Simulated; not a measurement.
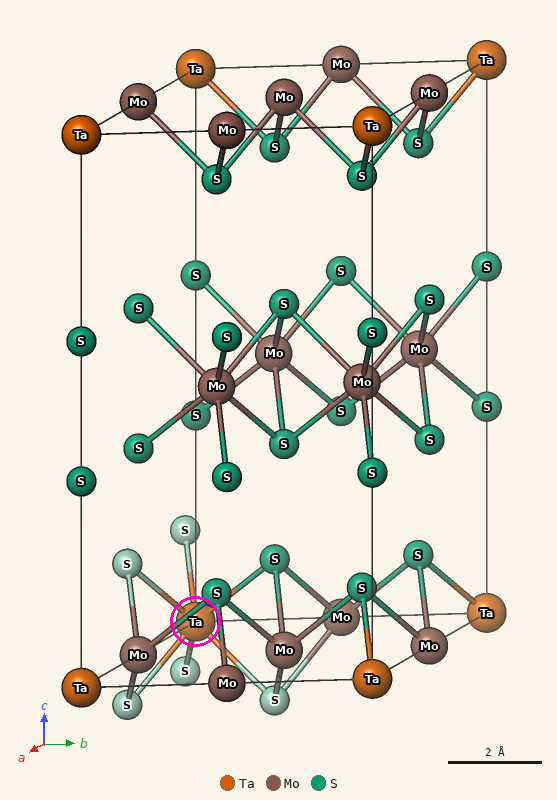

This ball-and-stick model is shown slightly off an axis. The parallelepiped is the simulation cell. The neighbours of the ringed atom that lie outside the box are added in fainter colours.

Bond cut-offs: Mo–S up to 3.03 Å, S–Ta up to 3.06 Å (cut-off distances).

The composition is TaMo₇S₁₆.

What is the coordination of Mo?

Answer. Each Mo has six S in a trigonal prismatic arrangement at about 2.4 Å. Some metal-metal contacts may not be counted.

What is the environment of the ringed atom?

Answer. It is the only tantalum atom in the cell, bonded to six S in a trigonal prismatic arrangement at about 2.4 Å.

What kind of network do the bonds form?

Answer. The contacts within bonding distance build TaMo3S8 and MoS2 layers parallel to (001).

The starting point was a structure as deposited in the Crystallography Open Database, repeated into a supercell with a point defect put in. The atoms were relaxed in a fixed cell with DFT, PBE, plane-wave PAW, scalar-relativistic.

Timing: a run of the calculation behind this (24 atoms in its input) took 4.4 min of wall time on 4 threads of Arm Neoverse V2, with a peak memory of 2.8 GiB. The host was shared, so the time is rough. The program was a development build.
